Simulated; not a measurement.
# AlNi$_{2}$: 8 runs along one coordinate

System: AlNi$_{2}$ (P-3m1, 6 atoms in the cell).
Method: DFT PBEsol, scalar-relativistic, plane waves, PAW, no spin polarisation.

The 8 runs differ only in the geometry, by a shift of atoms along one path in a fixed cell. The shift s is measured from run 5: Ni3 moves along the Cartesian direction (0.00, 0.00, −1.00), and Al1, Al2 and Ni4 with it in fixed proportion. The structure derives from a Materials Project entry.

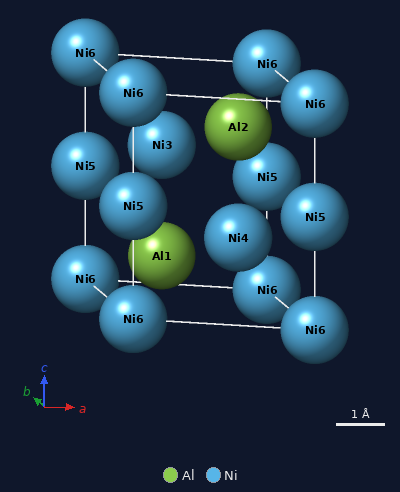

Figure 1. The structure of run 5 (spheres-only view of the cell of the calculation, seen slightly off an axis; atoms are numbered from 1 in the order of the input). An atom can appear more than once, as a periodic image.

## Input of run 5
```yaml
crystal:
  lattice:
    - [3.9748989536, 0.0, 0.0]
    - [-1.9874494768, 3.4423634713, 0.0]
    - [0.0, 0.0, 4.9060444288]
  atoms:
    - { symbol: Al, position: [0.3333333333, 0.6666666667, 0.1779901661] }
    - { symbol: Al, position: [0.6666666667, 0.3333333333, 0.8220098339] }
    - { symbol: Ni, position: [0.3333333333, 0.6666666667, 0.6671542467] }
    - { symbol: Ni, position: [0.6666666667, 0.3333333333, 0.3328457533] }
    - { symbol: Ni, position: [0.0, 0.0, 0.5] }
    - { symbol: Ni, position: [0.0, 0.0, 0.0] }
basis:
  ecutwfc: 420
kpoints:
  mp_grid: { grid: [12, 12, 10] }
hamiltonian:
  xc: pbesol
scf:
  occupations: { method: gaussian, width: 0.15 }
output:
  forces: true
  stress: true
  eigenvalues: true
```

Command:
```bash
dft run input.yaml --threads 2 --pin off --max-ram 5120MiB --backend cpu --events-out ev --progress --plain --runs-dir out
```

Run 7 differs from it as follows:
```diff
-    - { symbol: Al, position: [0.3333333333, 0.6666666667, 0.1779901661] }
-    - { symbol: Al, position: [0.6666666667, 0.3333333333, 0.8220098339] }
-    - { symbol: Ni, position: [0.3333333333, 0.6666666667, 0.6671542467] }
-    - { symbol: Ni, position: [0.6666666667, 0.3333333333, 0.3328457533] }
+    - { symbol: Al, position: [0.3333333333, 0.6666666667, 0.1670486435] }
+    - { symbol: Al, position: [0.6666666667, 0.3333333333, 0.8329513565] }
+    - { symbol: Ni, position: [0.3333333333, 0.6666666667, 0.651866982] }
+    - { symbol: Ni, position: [0.6666666667, 0.3333333333, 0.348133018] }
```

## Results, with one run withheld

```tsv
run	shift s of Ni3 (Å)	free energy per atom, from the lowest run given (meV)	pressure (GPa)	force along the path (eV/Å)
1	−0.3000	16.05	1.13	0.706
2	−0.2500	10.04	0.82	0.721
3	−0.1500	0.01	0.23	0.393
4	−0.0500	0.00	−0.04	−0.478
5	0.0000	6.47	0.06	−1.093
6	0.0500	18.47	0.37	−1.799
7	0.0750	?	?	?
8	0.1000	36.62	0.92	−2.566
```

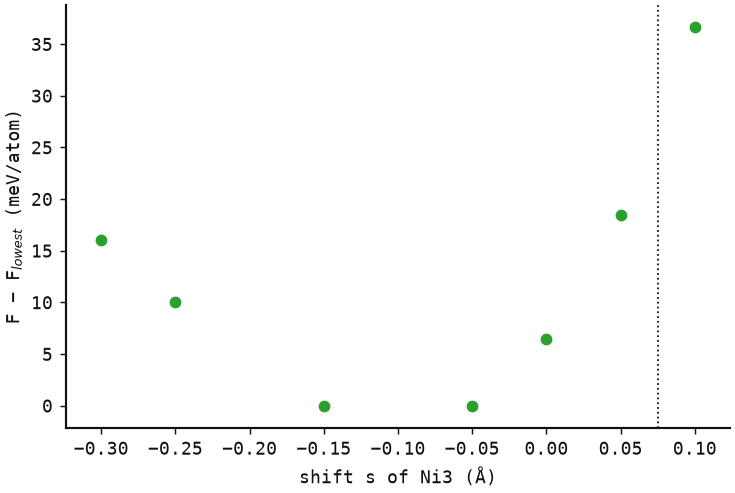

Figure 2. Free energy per atom of the runs given; the dotted line marks run 7.

Estimate the energy of run 7 from the others.

A cubic polynomial in the coordinate, fitted to the 7 runs given, misses them by at most 0.16 meV per atom. With x = s + 0.0857, it reads F = −1.5664 + 18.524 x + 759.99 x² + 1346.8 x³ (meV per atom). At run 7 it gives 26.63 meV per atom, and the run itself gives 26.75. The slope of the fit gives a force −dF/ds of −2.203 eV/Å along the path (summed over the atoms that move), and the printed forces give −2.177 eV/Å. The fit has its minimum at s = −0.0983 Å.

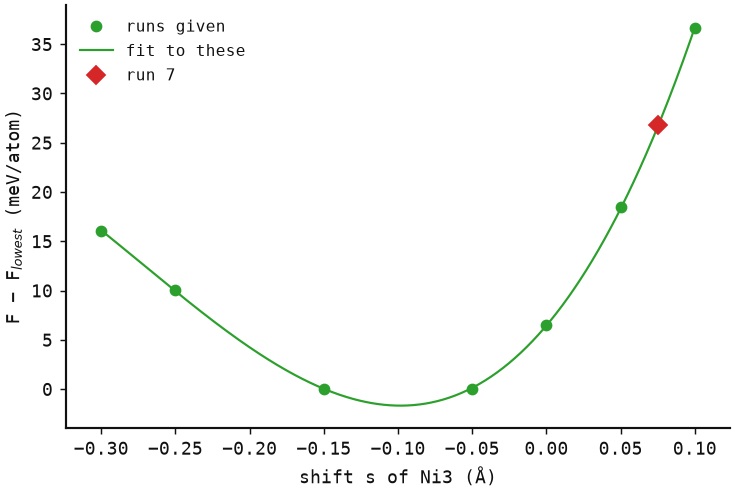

Figure 3. The fit and the withheld run.

## Output, shortened to warnings, some set-up lines, iterations and results (run 7)
```
Basis set: ecut = 420 eV, 1337 PW (Γ), exchange–correlation on 54×54×72 points (8 copies of the dense FFT grid, shifted against one another)
Symmetry: 12 space group operations
k-points: 162 of 1440
Initial density: superposition of atomic densities (neutral atoms: chi_scale 0, normalization atom), corrected by the library's trained network
[...]
SCF iter   1: F=—  HF=-24271.910830 eV  |F-HF|=—  |Δ(HF+E_count)|=         —  Δρ=2.52e-2  dr2=2.72e-1  ethr=1.77e-3  ⟨swp⟩=6.3  Hψ=28881  notcnv=0  defer=6
SCF iter   2: F=—  HF=-24271.878362 eV  |F-HF|=—  |Δ(HF+E_count)|=   3.25e-2  Δρ=6.78e-3  dr2=2.62e-2  ethr=3.48e-4  ⟨swp⟩=2.2  Hψ=11479  notcnv=0  defer=300
SCF iter   3: F=—  HF=-24271.875583 eV  |F-HF|=—  |Δ(HF+E_count)|=   2.78e-3  Δρ=1.94e-3  dr2=2.79e-3  ethr=3.36e-5  ⟨swp⟩=1.5  Hψ=7440  notcnv=0  defer=300
SCF iter   4: F=—  HF=-24271.875192 eV  |F-HF|=—  |Δ(HF+E_count)|=   3.90e-4  Δρ=3.82e-4  dr2=6.32e-5  ethr=3.58e-6  ⟨swp⟩=2.2  Hψ=11111  notcnv=0  defer=300
SCF iter   5: F=—  HF=-24271.875197 eV  |F-HF|=—  |Δ(HF+E_count)|=   4.21e-6  Δρ=1.69e-4  dr2=1.06e-5  ethr=8.11e-8  ⟨swp⟩=2.0  Hψ=10790  notcnv=0  defer=300
SCF iter   6: F=—  HF=-24271.875194 eV  |F-HF|=—  |Δ(HF+E_count)|=   2.32e-6  Δρ=6.07e-5  dr2=2.56e-6  ethr=1.35e-8  ⟨swp⟩=2.4  Hψ=11349  notcnv=0  defer=300
SCF iter   7: F=—  HF=-24271.875194 eV  |F-HF|=—  |Δ(HF+E_count)|=   1.75e-7  Δρ=1.76e-5  dr2=1.90e-7  ethr=3.28e-9  ⟨swp⟩=1.0  Hψ=7282  notcnv=0  defer=300
SCF iter   8: F=-24271.875194 eV  HF=-24271.875194 eV  |F-HF|=5.61e-9  |Δ(HF+E_count)|=   2.68e-8  Δρ=3.54e-6  dr2=6.21e-9  ethr=1.28e-10  ⟨swp⟩=8.3  Hψ=32524  notcnv=0
SCF 1 converged in 8 iterations: F = -24271.875194 eV  dr2 = 6.21e-9
SCF converged after 8 iterations
Free energy (F): -24271.875194 eV
Harris-Foulkes:  -24271.875194 eV  (|F-HF|=5.61e-9)
Internal energy: -24271.832738 eV  (E = F + TS)
E sigma→0 (E₀):  -24271.853966 eV
Entropy (-TS):   -0.042457 eV (-7.076 meV/atom)
Fermi energy:    15.679938 eV
--- Per-component energies (eV) ---
  E_band       = -1245.207835
  E_kinetic    = 1193.429614
  E_local      = -16841.090380  (includes V_loc(G=0)·N_el)
  E_nonlocal   = 2573.403007
  E_hartree    = 7224.108806
  E_xc         = -421.743603
  E_vxc        = -502.197170  (∫ρ·V_xc dr)
  E_paw        = -7297.843929  (= ΣΔE_a)
  E_vpaw       = -2116.965962  (= ΣTr[D̂ρ^β])
  E_aug_tail   = 0.002083  (compensation charges beyond the density's cutoff)
  E_ewald      = -10702.925770
  E_core_change = 0.827433  (= ΣΔE_core)
  E_smearing   = -0.042457  (= −TS)
  E_closure    = -0.000000  (closes the sum)
  Σ components = -24271.875194   (vs F -24271.875194, Δ=0.00e0)
--- Forces (eV/Å), atoms counted from 1 ---
  atom   1  Al     0.00000000    -0.00000000     0.40990702
  atom   2  Al    -0.00000000     0.00000000    -0.40990702
  atom   3  Ni     0.00000000     0.00000000     0.79513153
  atom   4  Ni    -0.00000000    -0.00000000    -0.79513153
  atom   5  Ni     0.00000000     0.00000000     0.00000000
  atom   6  Ni    -0.00000000     0.00000000     0.00000000
  max |Σ_I F_I| component: 3.33e-16 eV/Å
--- Stress (GPa, compression-positive) ---
        1.019580      -0.000000       0.000000
       -0.000000       1.019580       0.000000
        0.000000       0.000000      -0.207513
  P = ⅓ Tr σ = 0.6105 GPa (6.105 kbar)
```

Notes: The run has no spin polarisation, so a magnetic state may lie lower.

Cost: 8 timed runs behind this (PBEsol single point; inputs of 6 atoms) took 27 to 28 s of wall time each (median 27 s), on 2 threads of Intel Xeon at 2.5 GHz (Skylake/Cascade Lake). The hosts were shared, and the program was a development build.
